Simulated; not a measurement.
**WO3: density, localisation and related maps**

Input file:

```
crystal:
  lattice:
    - [7.298, 0.0, 0.0]
    - [-3.649, 6.3202533968, 0.0]
    - [0.0, 0.0, 3.899]
  atoms:
    - { symbol: W, position: [0.0, 0.5, 0.0] }
    - { symbol: W, position: [0.5, 0.5, 0.0] }
    - { symbol: W, position: [0.5, 0.0, 0.0] }
    - { symbol: O, position: [0.424, 0.212, 0.0] }
    - { symbol: O, position: [0.212, 0.788, 0.0] }
    - { symbol: O, position: [0.788, 0.576, 0.0] }
    - { symbol: O, position: [0.576, 0.788, 0.0] }
    - { symbol: O, position: [0.788, 0.212, 0.0] }
    - { symbol: O, position: [0.212, 0.424, 0.0] }
    - { symbol: O, position: [0.0, 0.5, 0.5] }
    - { symbol: O, position: [0.5, 0.5, 0.5] }
    - { symbol: O, position: [0.5, 0.0, 0.5] }
hamiltonian:
  xc: blyp
  pseudopotentials: { kind: paw }
  dispersion: d3bj
kpoints:
  mp_grid: { grid: [4, 4, 7] }
scf:
  occupations: { method: fermi_dirac, width: 0.05 }
output:
  forces: true
  stress: true
  eigenvalues: true
  write_density: true
  write_potential: true
  elf: true
  volumetric_format: npy
relax:
  f_tol: 0.01
  max_steps: 40
  cell: { stress_tol: 0.05 }
```

Run with:

```sh
dft run input.yaml --threads 4 --pin off --max-ram 11264MiB --backend cpu --events-out ev --progress --plain --runs-dir out
```

Below, planes, directions and counts refer to the conventional cell (a = 7.45 Å, b = 7.45 Å, c = 3.83 Å, α = 90.00°, β = 90.00°, γ = 120.00°).

The fields are those of the run's last geometry, not of the input's.

Space group P6/mmm.

These are results of Kohn-Sham DFT of a periodic cell, BLYP with D3(BJ), built-in PAW, not measurements.

Core electrons are frozen (PAW), and the valence fields are smoothed inside the atomic spheres.

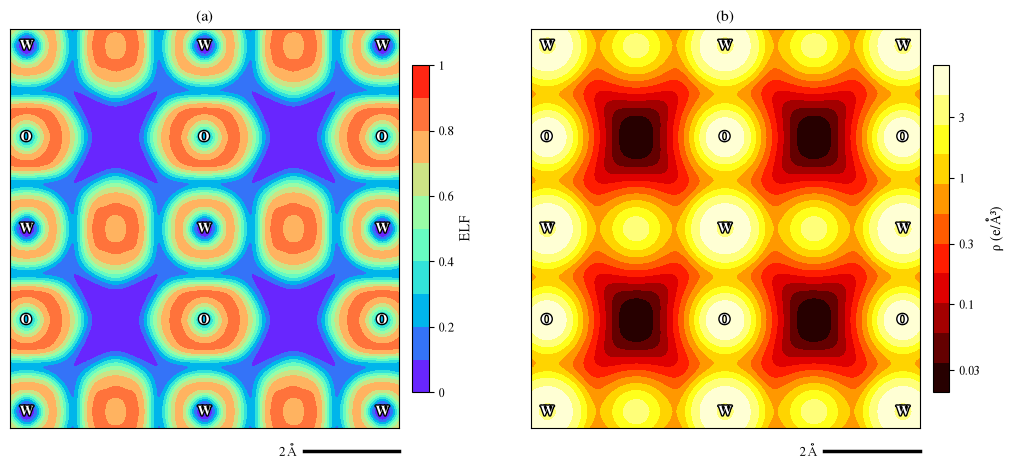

Figure 1. (a) ELF; (b) valence electron density on the (100) plane of the conventional cell.

Question: What do the fields say about this system?

Answer: The section cuts through W and O sites. Atoms just off the plane (O, 0.5 Å away) can leave unmarked features too. W–O (1.92 Å): ρ at the midpoint is about 1.1 e/Å³; the ELF peaks at about 0.80 in the valence shell of O, 0.6 Å from its nucleus, and drops to about 0.25 between the two atoms. Between the atoms the lowest density in this plane is 0.02 e/Å³. The features right at W lie inside the PAW spheres, where the map follows smoothed inner orbitals and isn't to be read closely.

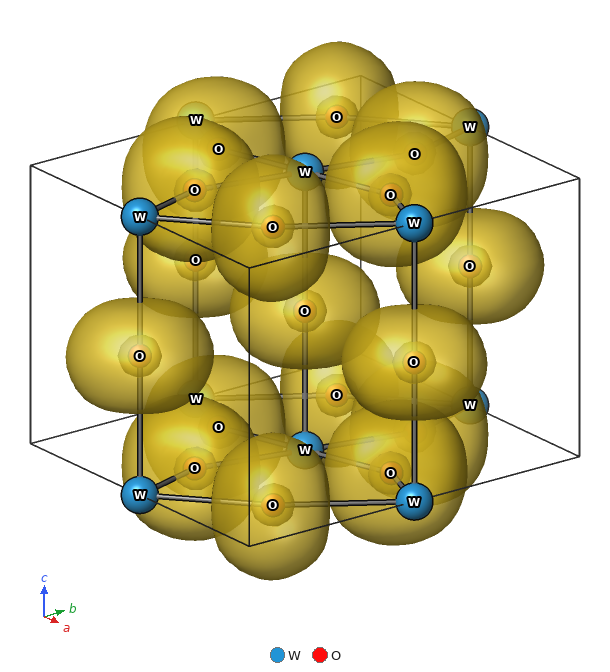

Figure 2. Isosurface of the ELF at 0.6 (yellow), seen slightly off an axis. Only the valence region is drawn (cores and ρ < 0.01 e/Å³ removed). Sticks mark near contacts.

Question: Identify the bonds, lone pairs and shells in this picture.

Answer: At this value the surface marks out nine regions wrapped around O (the valence shell of each), counted in one cell of 12 atoms. Any copies at cell faces, edges or corners count once.

Question: Does the calculation give a band gap?

Answer: It is gapped, with a Kohn–Sham gap of 0.73 eV at the computed k-points, an upper bound to the gap of this method.

Time and hardware: the BLYP+D3(BJ) cell relaxation behind this (12 atoms in its input) needed 27 s (wall time) on 4 threads of Arm Neoverse V2, with a peak memory of 0.63 GiB. The host was shared, so the time is rough. The program was a development build.
